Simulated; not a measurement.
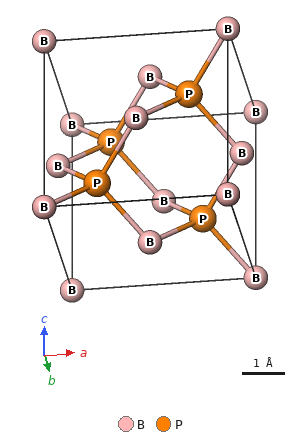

Lattice vibrations of solid BP relaxed at 12 GPa, space group F-43m (No. 216), at the zone centre. The picture is a ball-and-stick view of the conventional cell (4 times the calculation's cell), seen from a free direction. Lengths and directions refer to the drawn axes.

Theory: DFT PBE, scalar-relativistic, plane waves, PAW. (plane-wave cutoff 420 eV; k-point mesh 10 × 10 × 10; occupations fixed; target pressure 12 GPa; no spin polarisation)

Frequencies are those without the non-analytic (LO–TO) term.

Q: Which optical modes does it have, at what frequencies, and is it stable there?

A: The calculation's cell holds 2 atoms, so there are 3 optical modes, in 1 level. The optical modes span T₂. No level is unstable.

| level | symmetry | frequency (cm⁻¹) | activity |
| --- | --- | --- | --- |
| 1 | T₂ | 854 | infrared- and Raman-active |

The displacement patterns (one member of each degenerate set):

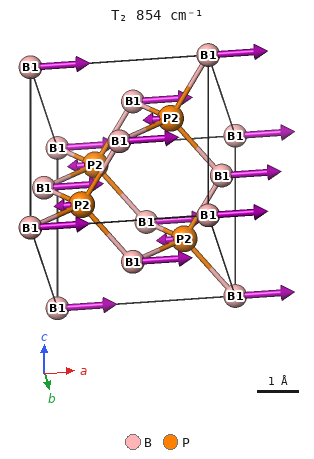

Cost: the PBE phonon run behind this took 32 s of wall time on one thread of Arm Neoverse V1, with a peak memory of 0.43 GiB. Launch command: `dft run input.yaml --threads 1 --pin off --max-ram 3072MiB --backend cpu --events-out ev --progress --plain --runs-dir out`. The host was shared, and the program was a development build.
